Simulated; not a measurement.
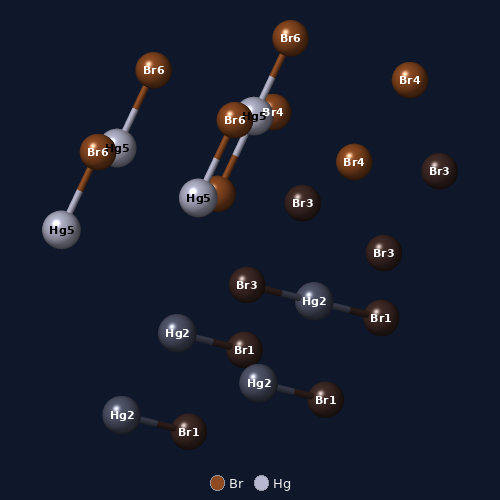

The system is a bilayer of two HgBr₂ sheets, the upper one turned by 180 degrees about the normal (6 atoms in the cell); the picture shows the structure at the first grid point; the lower layer is drawn fainter. The upper layer of a bilayer is slid over the lower one; relaxed at each slide: nothing; the origin of the map has Br4 above Br3; the distance between the facing planes is held at 3.23 Å. Places are given modulo a cell vector. The map is drawn in real space over the plane of the slide. The scan uses an 8 × 8 grid; 21 points were computed and 43 follow by symmetry. All energies are given in meV/Å² relative to the lowest grid point. At a held distance the lowest stacking need not be the one that binds best once the distance relaxes. Method: DFT PBE+D3(BJ), scalar-relativistic, plane waves, PAW. Settings: cutoff 420 eV, k-mesh 7×7×1, gaussian smearing 0.05 eV, no spin polarisation.

Its coordinates:

```
CELL_PARAMETERS angstrom
4.11845 -0.00152 0.00000
1.67709 3.76151 0.00000
0.00000 0.00000 24.19552
ATOMIC_POSITIONS crystal
Br 0.43143 0.43144 0.18598
Hg 0.16211 0.16210 0.25517
Br 0.89277 0.89277 0.32435
Br 0.89277 0.89277 0.45785
Hg 0.16210 0.16210 0.52702
Br 0.43143 0.43144 0.59621
```

Range: slide of the upper layer along the first cell vector from 0.000 to 0.875; slide of the upper layer along the second cell vector from 0.000 to 0.875.

What landscape does the calculation give?

Answer. The lowest grid point is at (2/8, 3/8) of the cell vectors. The same energy is found at (5/8, 6/8) of the cell vectors. The highest grid point, (0/8, 0/8) of the cell vectors, lies 9.3 meV/Å² above the lowest. Facing atoms of the upper layer at the lowest point: Br above no special site; at the highest: Br above Br, the Hg behind them above Hg.

```csv
"second ↓, first →",0/8,1/8,2/8,3/8,4/8,5/8,6/8,7/8
7/8,7.7,7.8,5.4,2.4,0.6,0.5,2.3,5.3
6/8,4.4,5.4,4.6,2.6,0.8,0.0,0.5,2.3
5/8,1.5,2.4,2.6,1.9,0.9,0.2,0.0,0.5
4/8,0.4,0.6,0.8,0.9,0.9,0.9,0.8,0.6
3/8,1.5,0.5,0.0,0.2,0.9,1.9,2.6,2.4
2/8,4.4,2.3,0.5,0.0,0.8,2.6,4.6,5.4
1/8,7.7,5.3,2.3,0.5,0.6,2.4,5.4,7.8
0/8,9.3,7.7,4.4,1.5,0.4,1.5,4.4,7.7
```

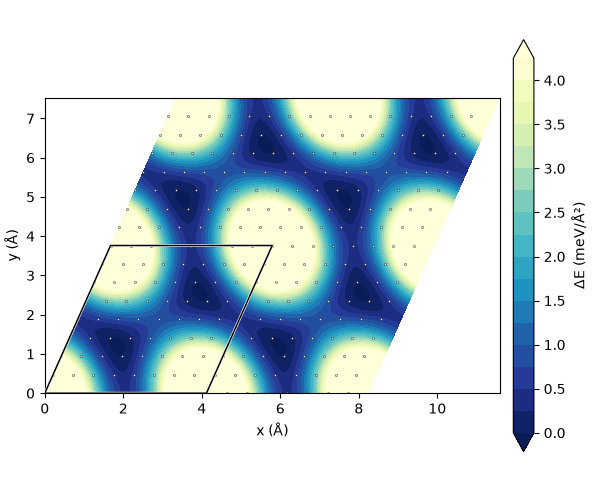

The picture shows filled contours, dots at the grid points, the outline of one cell of the 2 × 2 shown, one colour for all values above the top of the scale. Between grid points the surface is interpolated.

Each point was launched as `dft run input.yaml --threads 1 --pin off --max-ram 3072MiB --backend cpu --events-out ev --progress --plain --runs-dir out`. Time for the 21 points that were run: 14 min on 1 thread of Arm Neoverse V1 (shared host).
